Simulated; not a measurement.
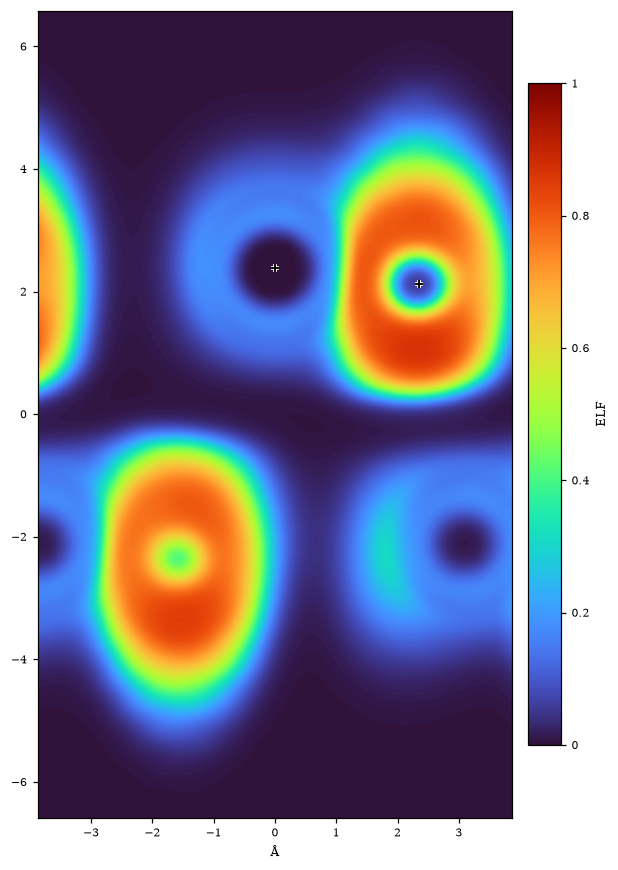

The ELF on a plane through atoms (crosses mark nuclei in the plane).

Level of theory: DFT PBE+D3(BJ), scalar-relativistic, plane waves, PAW.

Candidates:
A. ZrS₂ (slab), a = 3.65 Å, b = 3.65 Å, c = 31.84 Å, α = 90.00°, β = 90.00°, γ = 120.00°. PAW files of the earlier set (soft_1).
B. ZnSe (slab), a = 4.07 Å, b = 4.07 Å, c = 18.01 Å, α = 90.00°, β = 90.00°, γ = 120.00°. A point of a scan over the structure, not its minimum; PAW files of the earlier set (soft_1).

Q: Which system is this?

A: Candidate B: ZnSe on the (110) plane of the calculation cell, a cut from vacuum to vacuum, which holds Zn and Se. Zn–Se (2.36 Å): the ELF is about 0.60 at the midpoint.

Cost: of two timed runs behind this, the shorter needed 15 s of wall time and the longer 39 s, on one thread of Arm Neoverse V2 or Intel Xeon 6975P-C (Granite Rapids). Shared hosts; development build.
